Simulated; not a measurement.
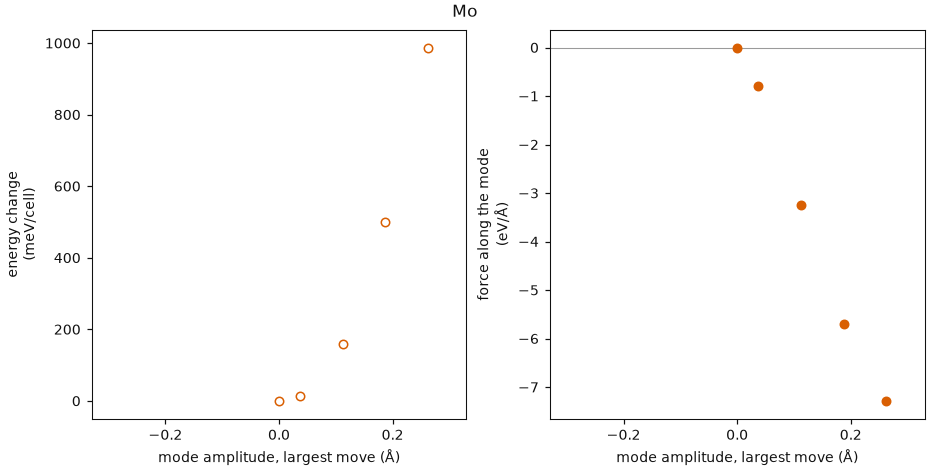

The plot gives the computed energy change and force along the mode against mode amplitude for Mo, space group Im-3m (No. 229).

The given structure:
```
CELL_PARAMETERS angstrom
0.00000 -3.14200 0.00000
-3.14200 0.00000 0.00000
0.00000 0.00000 -3.14200
ATOMIC_POSITIONS crystal
Mo 0.50000 0.50000 0.50000
Mo 0.00000 0.00000 0.00000
```

Displacement pattern for amplitude 1 (x, y, z for each atom, in the order of the cell):
| atom | x | y | z |
| --- | --- | --- | --- |
| Mo1 | 0.00 | 0.00 | 1.00 |
| Mo2 | 0.00 | 0.00 | −1.00 |

How it was computed, with an electronic-structure code: a normal mode of the cell frozen into a crystal at growing amplitude, by plane-wave density functional theory with PAW datasets, free energies less that of the undisturbed cell; scalar-relativistic. Level: PBEsol, no spin polarisation.

```csv
setting,value
wave cutoff,420 eV
k mesh,16×16×16
occupations,Gaussian
smearing width,0.15 eV
k shift,"(0, 0, 0) (mesh steps)"
start,as given
```

The points at mode amplitude −0.225, −0.075, 0.15 and 0.3 follow from computed ones by symmetry.

The points at mode amplitude −0.3000 Å, −0.2250 Å, −0.1500 Å, −0.0750 Å, 0.0750 Å, 0.1500 Å, 0.2250 Å and 0.3000 Å are left out of the plot. What values does the calculation give there?

```tsv
mode amplitude, largest move (Å)	energy change (meV/cell)	force along the mode (eV/Å)
-0.3000	1283.5	8.5
-0.2250	730.0	6.5
-0.1500	306.9	4.6
-0.0750	64.0	1.9
0.0750	64.0	-1.9
0.1500	306.9	-4.6
0.2250	730.0	-6.5
0.3000	1283.5	-8.5
```

Note: reference crystal is not relaxed.

Time and hardware: 9 of the runs behind this (PBEsol single point; inputs of 2 atoms) took 1.8 to 4.5 s of wall time each (median 4.4 s), on 2 threads of Arm Neoverse V2. Launch command: `dft run input.yaml --threads 2 --pin off --max-ram 5120MiB --backend cpu --events-out ev --progress --plain --runs-dir out`. The hosts were shared, so the times are rough. The program was a development build.
